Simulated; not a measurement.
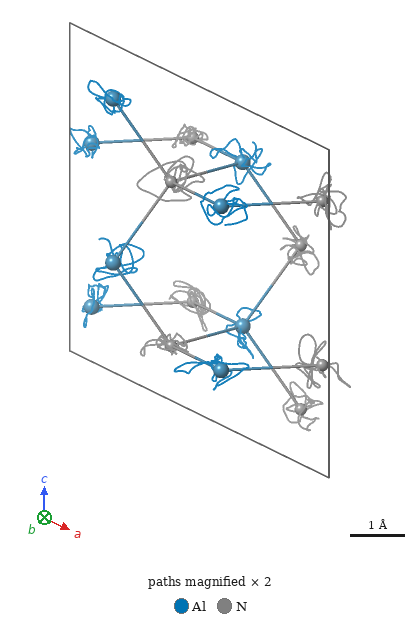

Molecular dynamics of a 16-atom cell of AlN (set up in P6_3mc), 300 fs long. Lines trace each atom's path, in the colour of its element; spheres stand at the starting positions. The excursions are magnified 2 times. Seen along the b axis in the reduced simulation cell.

The calculation used an electronic-structure code, DFT PBE, scalar-relativistic, plane waves, PAW. Run with plane-wave cutoff 420 eV; k-point mesh 2 × 2 × 2; Fermi-Dirac smearing 0.155 eV; volume 1.06 times that of the reference cell; Langevin thermostat (NVT); set temperature 1800 K; time step 2 fs; friction 0.05 per fs.

### Describe the motion.

In the second half of the run the atoms are, in the root-mean-square, this far from where they began (common drift taken out): Al 0.19 Å, N 0.19 Å. That is small against the typical shortest distance between atoms in the first frame, about 1.9 Å: the atoms vibrate about their sites and the arrangement holds.

The PBE dynamics run behind this (16 atoms in its input) needed 1.7 min (wall time) on 4 threads (processor not recorded). Command: `dft run input.yaml --threads 4 --pin off --max-ram 5120MiB --backend cpu --events-out ev --progress --plain --runs-dir out`. The program was a development build.
